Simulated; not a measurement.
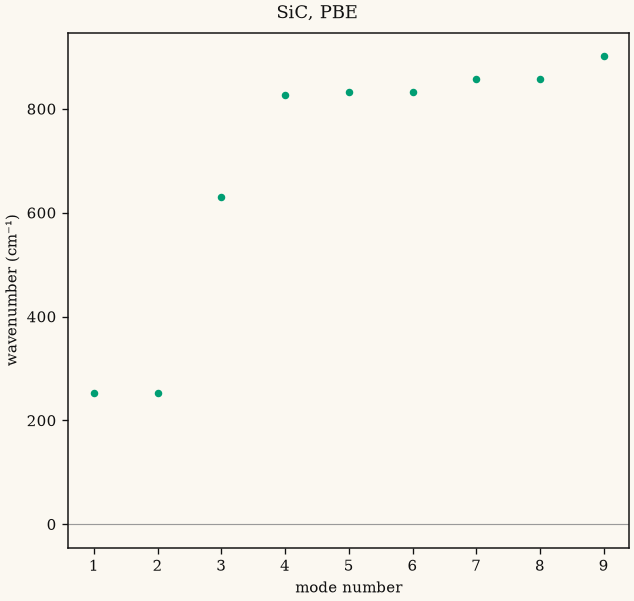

Zone-centre optical phonon frequencies (the three acoustic modes are left out) for SiC, space group P6_3mc (No. 186).

No frequency is imaginary, so the structure is stable to these displacements (zone-boundary modes weren't tested here). The highest mode lies at 902.0 cm⁻¹ (without the field of polar modes). The optical modes lie at 252.5 (×2), 630.6, 827.2, 832.8 (×2), 858.4 (×2), 902.0 cm⁻¹.

How it was computed, with an electronic-structure code: harmonic phonon frequencies at the zone centre with atoms at rest in the given cell, without the long-range term of polar modes, the three translations left out, imaginary frequencies are negative; plane waves with PAW datasets, Γ-centred k mesh. Level: PBE, no spin polarisation.

- wave cutoff: 420 eV
- k mesh: 12×12×6
- occupations: fixed
- pressure: 22 GPa
- phonon method: linear response

Structure:
```
Si C
1.0
     3.00436    0.00000    0.00000
    -1.50218    2.60185    0.00000
     0.00000    0.00000    4.92661
Si C
2 2
Direct
  0.33333 0.66667 0.00460
  0.66667 0.33333 0.50460
  0.33333 0.66667 0.38040
  0.66667 0.33333 0.88040
```

Cost: the PBE phonon run behind this took 90 s of wall time on one thread of Intel Xeon Platinum 8375C (Ice Lake), with a peak memory of 0.82 GiB. The command was `dft run input.yaml --threads 1 --pin off --max-ram 3072MiB --backend cpu --events-out ev --progress --plain --runs-dir out`. The host was shared, and the program was a development build.
